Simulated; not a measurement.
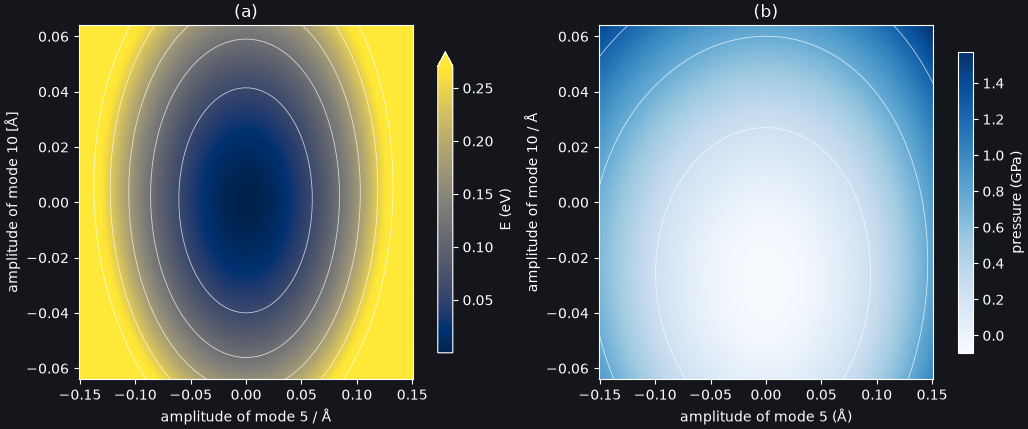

Al₂O₃ (R-3c, No. 167; 10 atoms in the cell). The energy is mapped over two normal modes frozen in (zone-centre modes of the 10-atom cell of this scan). Coordinates scanned: (1) amplitude of mode 5 (373 cm⁻¹), largest displacement; (2) amplitude of mode 10 (419 cm⁻¹), largest displacement. Nothing is relaxed (the cell and all other modes fixed). Grid: 11 × 11 points. Points are written as (first, second). Energies are in eV per cell, from the lowest grid point. Method: DFT LDA, scalar-relativistic, plane waves, PAW. Settings: cutoff 520 eV, k-mesh 6×6×6, gaussian smearing 0.05 eV, no spin polarisation.

Panel (a) is the energy and panel (b) the computed pressure on the same grid.

The picture shows a smooth colour map with a few white contour lines, one colour for all values above the top of the scale. Between grid points the surface is interpolated.

Question: How does the pressure vary over the map, and what is it at the lowest grid point?

Answer: It runs from −0.10 GPa at (0.000 Å, −0.026 Å) to 1.57 GPa at (0.151 Å, 0.064 Å). At the lowest grid point, (0.000 Å, 0.000 Å), it is 0.00 GPa.

| second ↓, first → | −0.151 | −0.121 | −0.091 | −0.060 | −0.030 | 0.000 | 0.030 | 0.060 | 0.091 | 0.121 | 0.151 |
| --- | --- | --- | --- | --- | --- | --- | --- | --- | --- | --- | --- |
| 0.064 | 1.44 | 1.23 | 1.05 | 0.93 | 0.85 | 0.82 | 0.85 | 0.94 | 1.08 | 1.29 | 1.57 |
| 0.051 | 1.23 | 1.01 | 0.83 | 0.70 | 0.62 | 0.60 | 0.62 | 0.71 | 0.86 | 1.08 | 1.37 |
| 0.038 | 1.06 | 0.83 | 0.65 | 0.51 | 0.43 | 0.40 | 0.43 | 0.52 | 0.68 | 0.90 | 1.19 |
| 0.026 | 0.91 | 0.68 | 0.49 | 0.35 | 0.26 | 0.23 | 0.26 | 0.36 | 0.52 | 0.75 | 1.05 |
| 0.013 | 0.80 | 0.56 | 0.36 | 0.22 | 0.13 | 0.10 | 0.13 | 0.23 | 0.39 | 0.63 | 0.94 |
| 0.000 | 0.72 | 0.47 | 0.27 | 0.12 | 0.03 | 0.00 | 0.03 | 0.13 | 0.30 | 0.54 | 0.86 |
| −0.013 | 0.68 | 0.42 | 0.21 | 0.06 | −0.03 | −0.07 | −0.03 | 0.07 | 0.24 | 0.49 | 0.82 |
| −0.026 | 0.68 | 0.41 | 0.19 | 0.04 | −0.06 | −0.10 | −0.06 | 0.04 | 0.22 | 0.48 | 0.81 |
| −0.038 | 0.71 | 0.43 | 0.21 | 0.05 | −0.05 | −0.09 | −0.05 | 0.06 | 0.24 | 0.50 | 0.85 |
| −0.051 | 0.78 | 0.49 | 0.27 | 0.10 | 0.00 | −0.04 | 0.00 | 0.11 | 0.30 | 0.56 | 0.92 |
| −0.064 | 0.89 | 0.60 | 0.36 | 0.19 | 0.09 | 0.05 | 0.09 | 0.20 | 0.39 | 0.67 | 1.03 |

PAW datasets: the set soft_1.

Timing: the run behind this (10 atoms in its input) needed 14 min of wall time on 4 threads of Arm Neoverse V1. Command: `dft run input.yaml --threads 4 --pin off --max-ram 8192MiB --backend cpu --events-out ev --progress --plain --runs-dir out`. The host was shared, so the time is rough. The program was a development build.
